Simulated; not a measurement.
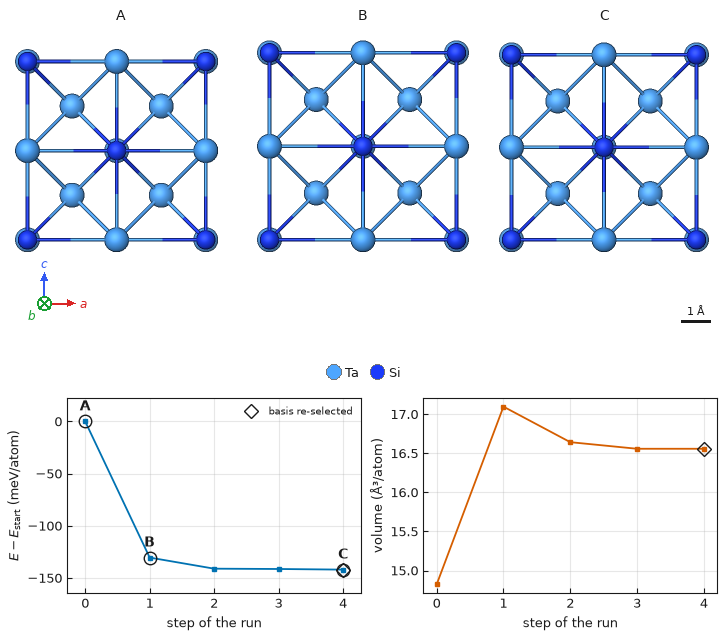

Frames of a relaxation of solid Ta₃Si (a generated structure, set up in Fm-3m) (coarse preliminary run), marked on the history of the run. A ball-and-stick model of the conventional cell (4 times the calculation's cell), seen along the b axis. Lengths and directions refer to the drawn axes.

Case: Ru → Si on all its sites, cell and atoms relaxed.

These are results of an electronic-structure code, DFT r2SCAN, scalar-relativistic, plane waves, PAW, not measurements.

The input:
```yaml
crystal:
  lattice:
    - [0.0, 3.0949032638, 3.0949032638]
    - [3.0949032638, 0.0, 3.0949032638]
    - [3.0949032638, 3.0949032638, 0.0]
  atoms:
    - { symbol: Ta, position: [0.25, 0.25, 0.25] }
    - { symbol: Ta, position: [0.75, 0.75, 0.75] }
    - { symbol: Ta, position: [0.5, 0.5, 0.5] }
    - { symbol: Si, position: [0.0, 0.0, 0.0] }
basis:
  ecutwfc: 500
kpoints:
  mp_grid: { grid: [6, 6, 6] }
hamiltonian:
  xc: r2scan
scf:
  occupations: { method: gaussian, width: 0.1 }
output:
  forces: true
  stress: true
  eigenvalues: true
relax:
  adjacent_minimum: "off"
  f_tol: 0.05
  max_steps: 60
  cell: { stress_tol: 0.5 }
```

Command:
```bash
dft run input.yaml --threads 1 --pin off --max-ram 2560MiB --backend cpu --events-out ev --progress --plain --runs-dir out
```

### What happens along the run?

The atoms keep their places relative to the cell (all moves are under 0.005 Å). The drawn cell changes as follows: a = b = c 6.190 → 6.423 Å (+3.8 %); the volume changes by +11.7 %. Near-neighbour distances that change, for instance: Ta3–Si4 3.095 → 3.211 Å, Ta1–Ta2 3.095 → 3.211 Å, Ta1–Ta3 2.680 → 2.781 Å, Ta1–Si4 2.680 → 2.781 Å. The space group stays Fm-3m (No. 225). Over 3 accepted moves (4 points after the start) the energy falls by 142 meV per atom. All forces vanish by symmetry, so only the cell relaxes. Pressure: 28.65 GPa at the start and 0.01 GPa at the end. The SCF was repeated once at an unchanged geometry on a basis and grid sized afresh for the cell, which shifted the energy by 0.6 meV per atom at most. Cost: 10 s on 1 thread of Intel(R) Xeon(R) 6975P-C (Granite Rapids), on a shared host, peak memory 0.6 GiB. Energy changes below include the shifts from bases selected anew. From step 0 to 1: volume +15.3 %, energy −130 meV per atom. From step 1 to 4: volume −3.2 %, energy −11.5 meV per atom.

| step | E − E(0), meV/atom | pressure, GPa | volume, Å³/atom | note |
| --- | --- | --- | --- | --- |
| 0 | 0.00 | 28.65 | 14.822 |  |
| 1 | -130.41 | -6.21 | 17.097 |  |
| 2 | -141.05 | -1.06 | 16.643 |  |
| 3 | -141.35 | -0.01 | 16.558 |  |
| 4 | -141.96 | 0.01 | 16.558 | same geometry, new basis |
